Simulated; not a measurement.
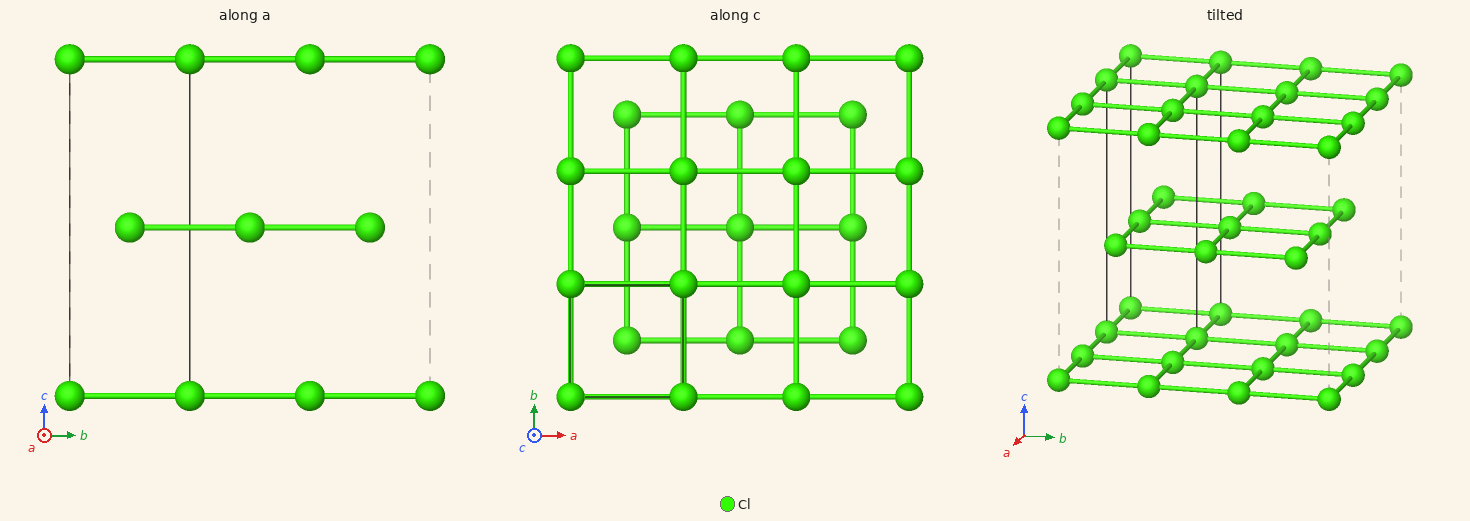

A ball-and-stick rendering, viewed along the a axis, along the c axis and slightly off an axis. The structure is repeated 3×3×1 times; solid lines mark one conventional unit cell.

Notes on the structure:

- The element is chlorine.
- Space group I4/mmm (No. 139), lattice body-centred tetragonal.
- The cell holds two atoms.
- Each Cl has four Cl in a square planar arrangement.
- The contacts within bonding distance build Cl layers parallel to (001).

Provenance: a structure listed in the Materials Project, with elements exchanged, so it need not be a known form of the compound. The cell was then strained or its atoms displaced on purpose. A calculation with the program used it as input.

Cost: the PBE single point behind this took 4.6 s (wall time) on one thread (processor not recorded). The program was a development build.
